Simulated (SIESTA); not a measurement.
# RuSi: 7 runs along one coordinate

System: RuSi (Pm-3m, 2 atoms in the cell).
Method: Kohn-Sham DFT of a periodic cell, LDA, PseudoDojo 0.4 standard, converted to PSML, no spin polarisation (SIESTA 5.4.2).

The 7 runs differ only in the geometry, by an even scaling of the cell at fixed fractional positions. The structure derives from a Materials Project entry.

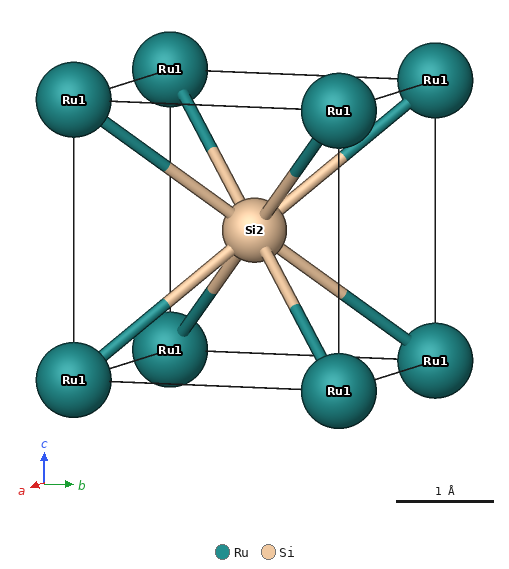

Figure 1. The structure of run 4 (ball-and-stick view of the cell of the calculation, seen slightly off an axis; atoms are numbered from 1 in the order of the input). An atom can appear more than once, as a periodic image.

### Input of run 4
```
SystemName                      SiRu
SystemLabel                     SiRu
NumberOfSpecies                 2
NumberOfAtoms                   2
%block ChemicalSpeciesLabel
  1  44 Ru
  2  14 Si
%endblock ChemicalSpeciesLabel

LatticeConstant                 1.0 Ang
%block LatticeVectors
     2.9161240700     0.0000000000     0.0000000000
     0.0000000000     2.9161240700     0.0000000000
     0.0000000000     0.0000000000     2.9161240700
%endblock LatticeVectors
AtomicCoordinatesFormat         Fractional
%block AtomicCoordinatesAndAtomicSpecies
     0.0000000000     0.0000000000     0.0000000000  1  Ru
     0.5000000000     0.5000000000     0.5000000000  2  Si
%endblock AtomicCoordinatesAndAtomicSpecies

%block kgrid.MonkhorstPack
    9   0   0  0.0
    0   9   0  0.0
    0   0   9  0.0
%endblock kgrid.MonkhorstPack
XC.Functional                   LDA
XC.Authors                      PW92
PAO.BasisSize                   DZP
PAO.EnergyShift                 0.003 Ry
Mesh.Cutoff                     800 Ry
OccupationFunction              FD
ElectronicTemperature           0.05 eV
MaxSCFIterations                120
SCF.MustConverge                false
SCF.Mixer.Method                Pulay
SCF.Mixer.Weight                0.25
SCF.Mixer.History               8
SCF.DM.Tolerance                5.0e-05
SCF.H.Tolerance                 1.0e-03 eV
WriteForces                     true
Charge.Mulliken                 end
%block PAO.Basis
  Ru 5
  n=4 0 2
    3.003 0.000
  n=5 0 2
    8.463 0.000
  n=4 1 2
    3.442 0.000
  n=5 1 1
    8.463
  n=4 2 2
    5.937 0.000
%endblock PAO.Basis
```

Command:
```bash
siesta SiRu.fdf > SiRu.out 2>&1
```

Run 6 differs from it as follows:
```diff
-     2.9161240700     0.0000000000     0.0000000000
-     0.0000000000     2.9161240700     0.0000000000
-     0.0000000000     0.0000000000     2.9161240700
+     2.9544985242     0.0000000000     0.0000000000
+     0.0000000000     2.9544985242     0.0000000000
+     0.0000000000     0.0000000000     2.9544985242
```

### Results, with one run withheld

```tsv
run	volume per atom (Å³)	free energy per atom, from the lowest run given (meV)	pressure (GPa)
1	11.655	26.54	15.56
2	11.903	8.08	8.42
3	12.151	0.00	2.22
4	12.399	0.91	−3.36
5	12.647	10.22	−8.55
6	12.895	?	?
7	13.143	50.61	−17.19
```

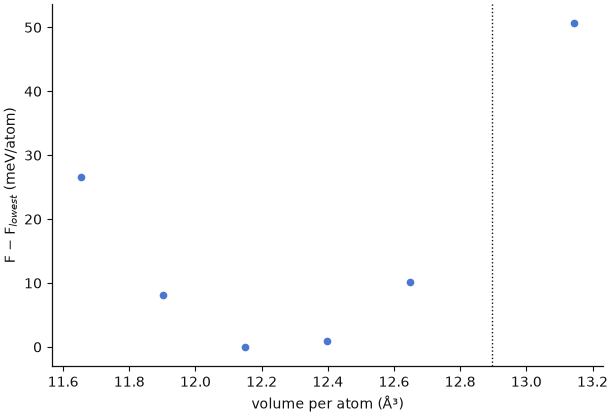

Figure 2. Free energy per atom of the runs given; the dotted line marks run 6.

Estimate the energy of run 6 from the others.

A cubic polynomial in V^(−2/3) (the Birch–Murnaghan form), fitted to the 6 runs given, misses them by at most 0.07 meV per atom. With x = V^(−2/3) − 0.18767 Å⁻², it reads F = −0.51046 − 757.23 x + 6.8395e+05 x² + 70882 x³ (meV per atom). At run 6 it gives 27.03 meV per atom, and the run itself gives 27.04. The slope of the fit gives a pressure −dF/dV of −13.12 GPa there, and the run prints −13.15 GPa. The fit has its minimum at 12.246 Å³ per atom, where V d²F/dV² gives 282 GPa: the bulk modulus at this level, since symmetry fixes the shape and the positions.

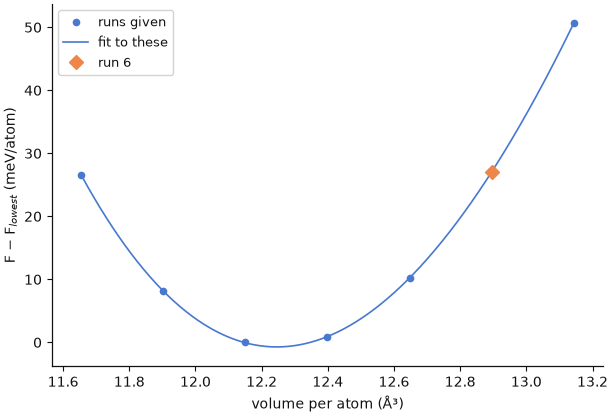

Figure 3. The fit and the withheld run.

### Some lines of the output (run 6)
```
[...]
outcell: Cell volume (Ang**3)        :     25.7900
stepf: Fermi-Dirac step function
siesta: Etot    =     -2864.636306
siesta: FreeEng =     -2864.639435
        iscf     Eharris(eV)        E_KS(eV)     FreeEng(eV)     dDmax    Ef(eV) dHmax(eV)
siesta: E_KS(eV) =            -2868.8083
siesta: E_KS - E_eggbox =     -2868.8083
siesta: Etot    =     -2868.808305
siesta: FreeEng =     -2868.811764
siesta:         Fermi =      -5.496224
siesta: Cell volume =         25.789999 Ang**3
    Orbital volume contribution        =           2.500643 eV
```

Notes: Points of doubt noted for this run: mulliken charges of long orbitals. With a small basis of atomic orbitals these values can differ much from converged plane-wave results.

Run times: 7 timed runs behind this (LDA single point; inputs of 2 atoms) needed 71 to 98 s of wall time each (median 89 s), on one thread of Arm Neoverse V1. Launch command of the longest: `siesta < SiRu.fdf > SiRu.out 2>&1`. The hosts were shared with other jobs, which can slow a run.
